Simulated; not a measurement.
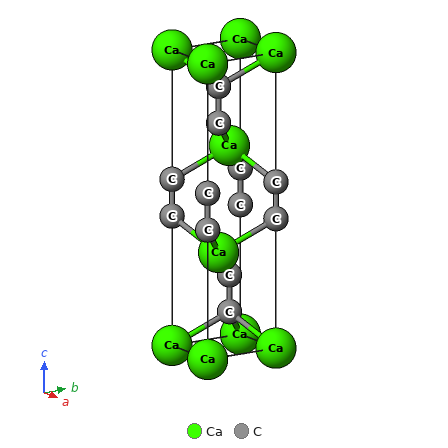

System: CaC₂, space group R-3m (No. 166). The picture shows the conventional cell.

The given structure:
```cif
data_structure
_symmetry_space_group_name_H-M 'P 1'
_symmetry_Int_Tables_number 1
_cell_length_a 3.8404
_cell_length_b 3.8404
_cell_length_c 3.8404
_cell_angle_alpha 53.781
_cell_angle_beta 53.781
_cell_angle_gamma 53.781
_cell_volume 34.23
loop_
_atom_site_label
_atom_site_type_symbol
_atom_site_fract_x
_atom_site_fract_y
_atom_site_fract_z
_atom_site_occupancy
Ca1 Ca 0.00000 0.00000 0.00000 1
C1 C 0.56218 0.56218 0.56218 1
C2 C 0.43782 0.43782 0.43782 1
```

Calculation: harmonic phonon frequencies at the zone centre with atoms at rest in the given cell, without the long-range term of polar modes, the three translations left out, imaginary frequencies are negative; plane waves with PAW datasets, Γ-centred k mesh. Level: LDA, no spin polarisation.

- wave cutoff: 420 eV
- k mesh: 9×9×9
- occupations: fixed
- pressure: 40 GPa
- phonon method: linear response

Predict the zone-centre optical phonon frequencies (the three acoustic modes are left out).

No frequency is imaginary, so the structure is stable to these displacements (zone-boundary modes weren't tested here). The highest mode lies at 2053.4 cm⁻¹ (without the field of polar modes). The optical modes lie at 333.6, 447.5 (×2), 524.8 (×2), 2053.4 cm⁻¹.

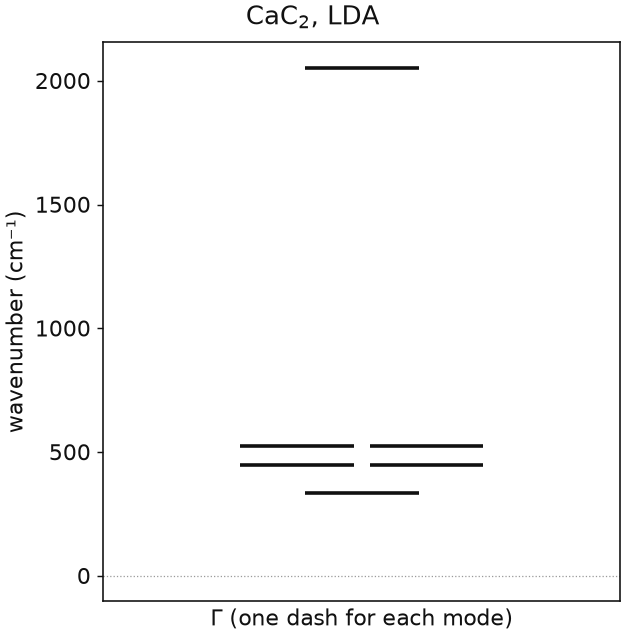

Caveats: odd k mesh can miss points on the zone edge.

Time and hardware: the LDA phonon run behind this took 42 s of wall time on one thread (processor not recorded). The program was a development build.
